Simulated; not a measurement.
Input file:

```
crystal:
  lattice:
    - [2.7138730031, -1.4910180331, -4.0589e-06]
    - [2.7138730031, 1.4910180331, -4.0589e-06]
    - [-5.8983e-06, 0.0, 4.6125087224]
  atoms:
    - { symbol: Mg, position: [0.0, 0.0, 0.0] }
    - { symbol: H, position: [0.3357173275, 0.3357173275, 0.5635604536] }
    - { symbol: H, position: [0.6642826725, 0.6642826725, 0.4364395464] }
    - { symbol: O, position: [0.33036934, 0.33036934, 0.7716360316] }
    - { symbol: O, position: [0.66963066, 0.66963066, 0.2283639684] }
kpoints:
  mp_grid: { grid: [6, 6, 4] }
  band_path:
    path:
      - [0.0, 0.0, 0.0]
      - [4.959e-07, 0.5, -1.1788e-06]
      - [-0.3333328374, 0.3333333333, 0.0]
      - [0.0, 0.0, 0.5]
      - [4.959e-07, 0.5, 0.4999988212]
      - [-0.3333328374, 0.3333333333, 0.5]
    npoints: 1
hamiltonian:
  xc: hse06
scf:
  occupations: { method: fixed }
  n_extra_bands: 5
output:
  forces: true
  stress: true
  eigenvalues: true
  write_density: true
  write_potential: true
  elf: true
  volumetric_format: npy
```

Run with:

```sh
dft run input.yaml --threads 4 --pin off --max-ram 4608MiB --backend cpu --events-out ev --progress --plain --runs-dir out
```

Below, planes, directions and counts refer to the conventional cell (a = 5.43 Å, b = 2.98 Å, c = 4.61 Å, α = 90.00°, β = 90.00°, γ = 90.00°).

Space group C2/m; started from the measured structure prototype, which need not be the ambient phase; changed on purpose from its base cell (uniaxial y strain -4.8%); computed pressure about 6 GPa in this cell.

Theory: DFT, HSE06, plane waves, PAW.

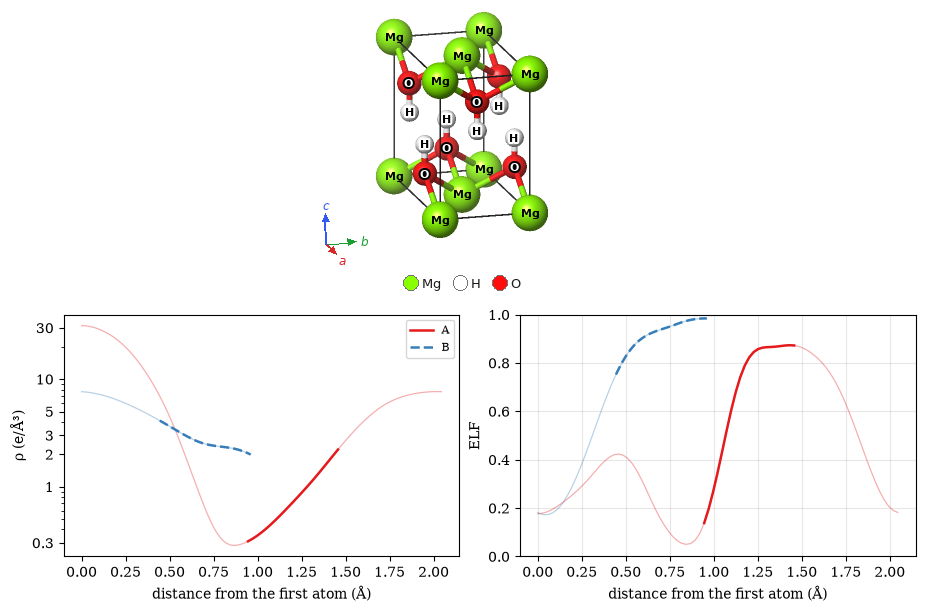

MgH2O2. Valence electron density and electron localisation function along straight lines between neighbouring atoms. Thin, pale parts lie inside the atomic spheres. The structure is drawn too.

Core electrons are frozen (PAW), and the valence fields are smoothed inside the atomic spheres.

> Which curve belongs to which contact (Mg–O and O–H)? The first atom named is at distance zero.

Curve A: Mg–O (2.04 Å): ρ is about 0.38 e/Å³ halfway; the ELF peaks at about 0.85 in the valence shell of O, 0.6 Å from its nucleus, and is about 0.35 at the midpoint; a largely ionic contact. Curve B: O–H (0.96 Å): ρ is about 3.8 e/Å³ halfway; the ELF climbs to about 1 towards the hydrogen, as it does in any bond to H; an ordinary covalent bond to hydrogen.

The HSE06 single point behind this (5 atoms in its input) took 23 s of wall time on 4 threads of Arm Neoverse V1, with a peak memory of 1 GiB. The host was shared, so the time is rough. The program was a development build.
